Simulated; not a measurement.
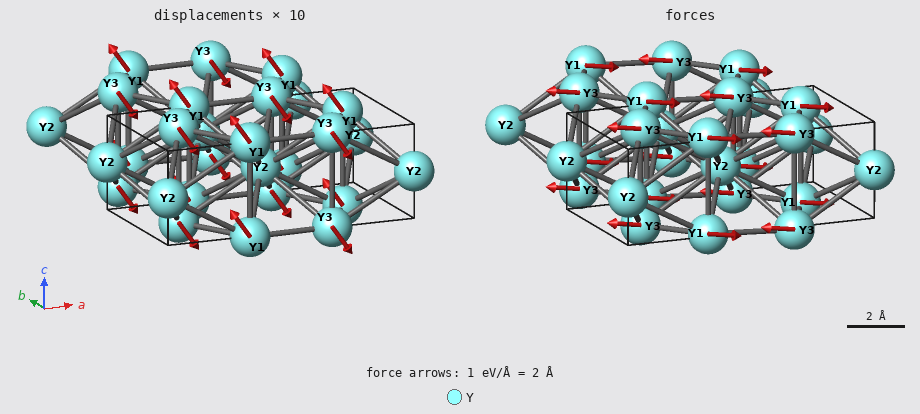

Left: a symmetric starting cell of Y (made from another compound by putting Y in place of Sc), with red arrows for the displacements applied to it (without the part that the change of the cell carries along). Right: the displaced structure with the computed forces. Besides, the cell is strained by +2.0 % along c, +0.9 % along b, +0.1 % along a (volume +3.1 %). The picture is a ball-and-stick view of the conventional cell (2 times the calculation's cell), repeated 1 × 2 × 1 with one cell outlined, seen slightly off an axis. Lengths and directions refer to the drawn axes.

Method: DFT PBE, scalar-relativistic, plane waves, PAW. (plane-wave cutoff 420 eV; k-point mesh 10 × 10 × 12; occupations gaussian; smearing width 0.1 eV; no spin polarisation)

> Where do the forces point?

Atoms are displaced by 0.13 Å relative to the cell: Y1 0.13 Å roughly along [−1 0 3]. No relaxation follows. The starting cell wasn't computed here and needn't be at equilibrium, so the pressure needn't be due to the change alone. The pressure is 4.2 GPa (not all of it need come from the change, since the unchanged cell can be under pressure at this level too). The principal stresses (compression positive) are 5.9 GPa along b, 4.2 GPa along a, 2.5 GPa along c. The largest forces, 0.66 eV/Å, act on Y1 and Y3; on Y1 it points along [2 0 −1]. The forces mostly point back along the displacements (cosine −0.71). Some distances before and after: Y–Y 3.145 → 3.310 Å, Y–Y 3.539 → 3.661 Å, Y–Y 3.589 → 3.488 Å, Y–Y 3.427 → 3.496 Å. The space group stays C2/m (No. 12).

Cost: the PBE single point behind this (3 atoms in its input) took 43 s of wall time on one thread (processor not recorded). Launch command: `dft run input.yaml --threads 1 --pin off --max-ram 1331MiB --backend cpu --events-out ev --progress --plain --runs-dir out`. The program was a development build.
